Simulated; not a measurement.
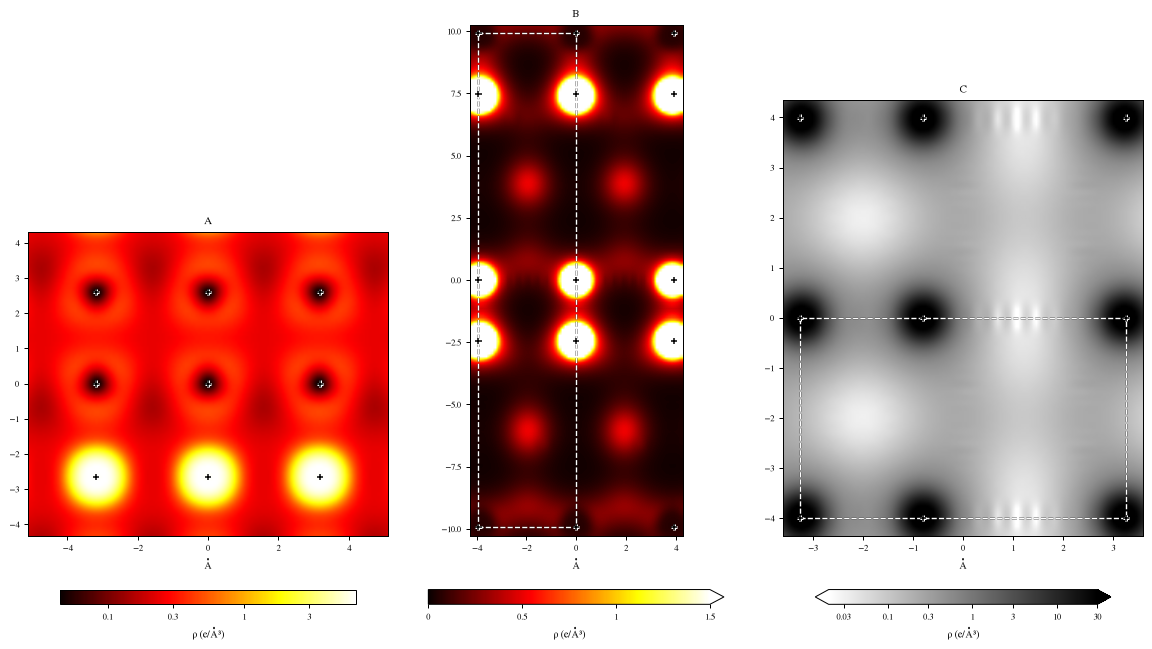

The valence pseudo-density of 3 systems, each on a plane through atoms (crosses mark nuclei in the plane).

All numbers below come from DFT PBEsol, scalar-relativistic, plane waves, PAW.

System 1: Si2Mo, the (100) plane of the conventional cell. Space group I4/mmm; changed on purpose from its base cell (uniaxial strain along c, a, b and atoms relaxed: +1.5 %); computed pressure about −2 GPa in this cell; computed without spin polarisation.

```cif
data_structure
_symmetry_space_group_name_H-M 'P 1'
_symmetry_Int_Tables_number 1
_cell_length_a 3.1820
_cell_length_b 3.1820
_cell_length_c 7.9387
_cell_angle_alpha 90.000
_cell_angle_beta 90.000
_cell_angle_gamma 90.000
_cell_volume 80.38
loop_
_atom_site_label
_atom_site_type_symbol
_atom_site_fract_x
_atom_site_fract_y
_atom_site_fract_z
_atom_site_occupancy
Si1 Si 0.00000 0.00000 0.33552 1
Si2 Si 0.50000 0.50000 0.16448 1
Si3 Si 0.50000 0.50000 0.83552 1
Si4 Si 0.00000 0.00000 0.66448 1
Mo1 Mo 0.00000 0.00000 0.00000 1
Mo2 Mo 0.50000 0.50000 0.50000 1
```

System 2: Ge, the (11̄0) plane of the conventional cell. Space group P6₃/mmc; a structure from a database of computed crystals, not necessarily the ambient phase; changed on purpose from its base cell (strain along c alone, the other axes held, atoms relaxed: -1.5 %).

```yaml
crystal:
  lattice:
    - [3.99697, 0.00000, 0.00000]
    - [-1.99848, 3.46148, 0.00000]
    - [0.00000, 0.00000, 6.49742]
  atoms:
    - { symbol: Ge, position: [0.66667, 0.33333, 0.06193] }
    - { symbol: Ge, position: [0.33333, 0.66667, 0.56193] }
    - { symbol: Ge, position: [0.66667, 0.33333, 0.43807] }
    - { symbol: Ge, position: [0.33333, 0.66667, 0.93807] }
```

System 3: AlGaAs2, the (100) plane of the conventional cell. Space group R3m; a structure from a database of computed crystals, not necessarily the ambient phase; changed on purpose from its base cell (biaxial strain in the a-b plane, c and atoms relaxed: -2.0 %); computed pressure about 2 GPa in this cell.

```
Al Ga As
1.0
     3.92837    0.00000    0.00000
    -1.96418    3.40207    0.00000
     0.00000    0.00000   19.83644
Al Ga As
3 3 6
Direct
  0.00000 0.00000 0.99944
  0.66667 0.33333 0.33277
  0.33333 0.66667 0.66610
  0.33333 0.66667 0.16578
  0.00000 0.00000 0.49912
  0.66667 0.33333 0.83245
  0.66667 0.33333 0.20898
  0.33333 0.66667 0.04246
  0.33333 0.66667 0.54232
  0.00000 0.00000 0.37579
  0.00000 0.00000 0.87565
  0.66667 0.33333 0.70913
```

Match each panel to its system.

Answer. Panel A is system 1, Si2Mo: the plane holds Si and Mo. Si–Mo (2.66 Å): ρ is about 0.37 e/Å³ halfway. Panel B is system 3, AlGaAs2: the plane holds Al, Ga and As. Ga–As (2.45 Å): ρ at the midpoint is about 0.47 e/Å³. Panel C is system 2, Ge: the plane holds Ge. Ge–Ge (2.44 Å): the density is about 0.52 e/Å³ at the midpoint.

Wall-clock times: PBEsol relaxation (4 atoms), 41 s; PBEsol cell relaxation (2 runs, 6 to 12 atoms), 83 s to 3.9 min each. They ran on one thread of Arm Neoverse V2 or Intel Xeon 6975P-C (Granite Rapids). Launch command: `dft run input.yaml --threads 1 --pin off --max-ram 2560MiB --backend cpu --events-out ev --progress --plain --runs-dir out`. This isn't a like-for-like benchmark. The hosts were shared, so the times are rough. The program was a development build.
